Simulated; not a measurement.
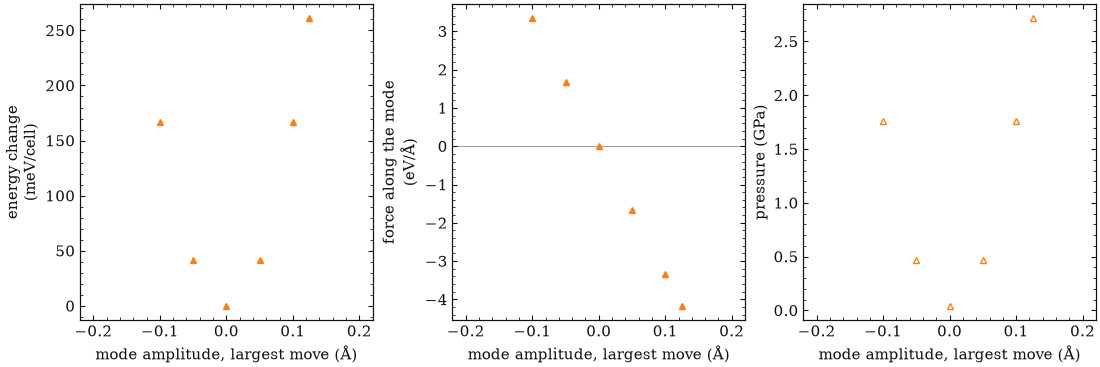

Plotted: energy change, force along the mode and pressure against mode amplitude for AlCo, space group Pm-3m (No. 221).

Structure:
```
CELL_PARAMETERS angstrom
-2.82259 0.00000 0.00000
0.00000 2.82259 2.82259
0.00000 2.82259 -2.82259
ATOMIC_POSITIONS crystal
Al 0.00000 0.00000 0.00000
Al 0.00000 0.50000 0.50000
Co 0.50000 0.50000 0.00000
Co 0.50000 0.00000 0.50000
```

Displacement pattern for amplitude 1 (x, y, z for each atom, in the order of the cell):
```csv
atom,x,y,z
Al1,0.00,0.00,1.00
Al2,0.00,0.00,1.00
Co3,0.00,0.00,-0.46
Co4,0.00,0.00,-0.46
```

How it was computed, with an electronic-structure code: a normal mode of the cell frozen into a crystal at growing amplitude, by plane-wave density functional theory with PAW datasets, free energies less that of the undisturbed cell, pressure positive in compression; scalar-relativistic. Level: PBEsol, no spin polarisation.

```json
{"setting": "wave cutoff", "value": "420 eV"}
{"setting": "k mesh", "value": "22×16×16"}
{"setting": "occupations", "value": "Gaussian"}
{"setting": "smearing width", "value": "0.15 eV"}
{"setting": "k shift", "value": "(0, 0, 0) (mesh steps)"}
{"setting": "start", "value": "relaxed"}
```

The points at mode amplitude −0.15, −0.05, 0.1 and 0.2 follow from computed ones by symmetry.

The points at mode amplitude −0.200 Å, −0.150 Å, 0.150 Å, 0.175 Å and 0.200 Å are left out of the plot. What values does the calculation give there?

```tsv
mode amplitude, largest move (Å)	energy change (meV/cell)	force along the mode (eV/Å)	pressure (GPa)
-0.200	666.2	6.6	6.773
-0.150	375.4	5.0	3.873
0.150	375.4	-5.0	3.873
0.175	510.6	-5.8	5.228
0.200	666.2	-6.6	6.773
```

Note: no spin polarisation, a magnetic state may lie lower.

Run times: 7 of the runs behind this (PBEsol single point; inputs of 4 atoms) took 20 to 75 s of wall time each (median 46 s), on 2 threads of Intel Xeon Platinum 8259CL (Skylake/Cascade Lake). Launch command: `dft run input.yaml --threads 2 --pin off --max-ram 5120MiB --backend cpu --events-out ev --progress --plain --runs-dir out`. The hosts were shared with other jobs. The program was a development build.
